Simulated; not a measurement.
The compound is Ga2AsP (space group R3m, No. 160), taken as the input geometry of an electronic-structure calculation (not necessarily at equilibrium).

```yaml
crystal:
  lattice:
    - [3.93022, 0.00000, 0.00000]
    - [-1.96511, 3.40367, 0.00000]
    - [0.00000, 0.00000, 19.25179]
  atoms:
    - { symbol: Ga, position: [0.66667, 0.33333, 0.33089] }
    - { symbol: Ga, position: [0.33333, 0.66667, 0.16916] }
    - { symbol: P, position: [0.33333, 0.66667, 0.29169] }
    - { symbol: As, position: [0.00000, 0.00000, 0.12493] }
    - { symbol: Ga, position: [0.33333, 0.66667, 0.66422] }
    - { symbol: Ga, position: [0.00000, 0.00000, 0.50249] }
    - { symbol: P, position: [0.00000, 0.00000, 0.62502] }
    - { symbol: As, position: [0.66667, 0.33333, 0.45827] }
    - { symbol: Ga, position: [0.00000, 0.00000, 0.99756] }
    - { symbol: Ga, position: [0.66667, 0.33333, 0.83582] }
    - { symbol: P, position: [0.66667, 0.33333, 0.95835] }
    - { symbol: As, position: [0.33333, 0.66667, 0.79160] }
```

Describe the stacking along c, with columns A (0, 0), B (1/3, 2/3), C (2/3, 1/3) of the hexagonal mesh.

As(A) – Ga(B) – P(B) – Ga(C) – As(C) – Ga(A) – P(A) – Ga(B) – As(B) – Ga(C) – P(C) – Ga(A) (twelve layers in 19.25 Å).

As and P layers alone: ABCABC, the cubic close-packed type.

Ga: six tetrahedral sites (per hexagonal cell).

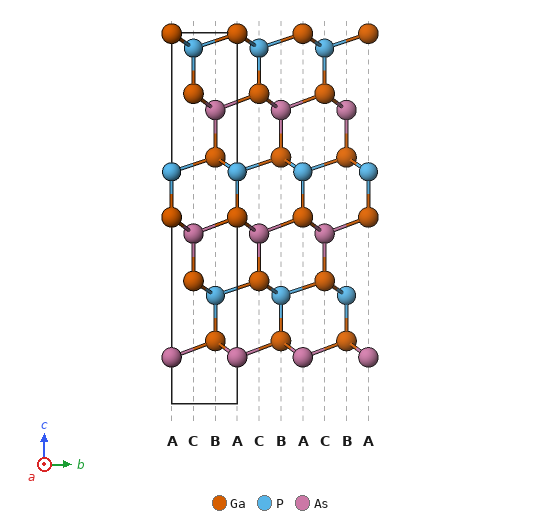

Projection along an edge of the hexagonal mesh, stacking direction c upwards. The dashed lines mark the three columns A (0, 0), B (1/3, 2/3) and C (2/3, 1/3). The sequence starts with the first layer at or above the cell's origin.

Timing: the PBE single point behind this (16 atoms in its input) took 21 s (wall time) on 4 threads (processor not recorded). Launch command: `dft run input.yaml --threads 4 --pin off --max-ram 5120MiB --backend cpu --events-out ev --progress --plain --runs-dir out`. The program was a development build.
